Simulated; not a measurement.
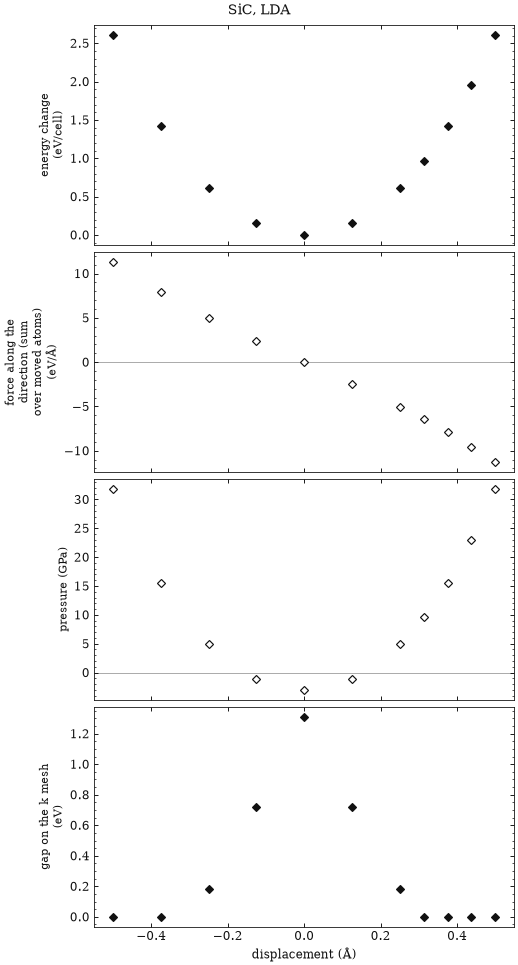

Figure. Energy change, force along the direction (sum over moved atoms), pressure and gap on the k mesh against displacement for SiC, space group F-43m (No. 216).

The points at displacement −0.375, −0.125, 0.25 and 0.5 follow from computed ones by symmetry.

The energy rises on both sides of the starting structure, which is therefore the lowest of these points. The energy change is 2.61 eV/cell at displacement −0.5000 Å and 2.61 eV/cell at 0.5000 Å; the lowest computed point is at displacement 0.0000 Å (0.00 eV/cell), in a single well. The force along the direction (sum over moved atoms) falls from 11.3 eV/Å at displacement −0.5000 Å to −11.3 eV/Å at 0.5000 Å, and changes sign near 0.00 Å. The pressure goes from 31.8 GPa at displacement −0.5000 Å to 31.8 GPa at 0.5000 Å, not monotonically, with a low of −2.9 GPa at 0.0000 Å, and changes sign near −0.15 Å and 0.15 Å. The gap on the k mesh is closed at 6 of the 11 points and is largest, 1.312 eV, at 0.0000 Å.

Method: all atoms of one element of a crystal moved along a line, all else fixed, by plane-wave density functional theory with PAW datasets, free energies less that of the undisturbed cell, pressure positive in compression; scalar-relativistic. Level: LDA, no spin polarisation.

| setting | value |
| --- | --- |
| wave cutoff | 420 eV |
| k mesh | 12×12×12 |
| occupations | Gaussian |
| smearing width | 0.05 eV |
| k shift | (0, 0, 0) (mesh steps) |
| start | as given |
| moved element | Si |
| direction | (0, −0.7071, −0.7071) (Cartesian unit vector) |

Structure:
```xyz
2
Lattice="0.0000 2.1740 2.1740 2.1740 0.0000 2.1740 2.1740 2.1740 0.0000" Properties=species:S:1:pos:R:3 pbc="T T T"
Si    0.0000    0.0000    0.0000
C     3.2610    3.2610    3.2610
```

Keep in mind: gap closes along the scan on a mesh chosen for the insulator; reference crystal is not relaxed.

Run times: 7 of the runs behind this (LDA single point; inputs of 2 atoms) needed 1.2 to 8.9 s of wall time each (median 8 s), on one thread (processor not recorded). Launch command: `dft run input.yaml --threads 1 --pin off --max-ram 1228MiB --backend cpu --events-out ev --progress --plain --runs-dir out`. The program was a development build.
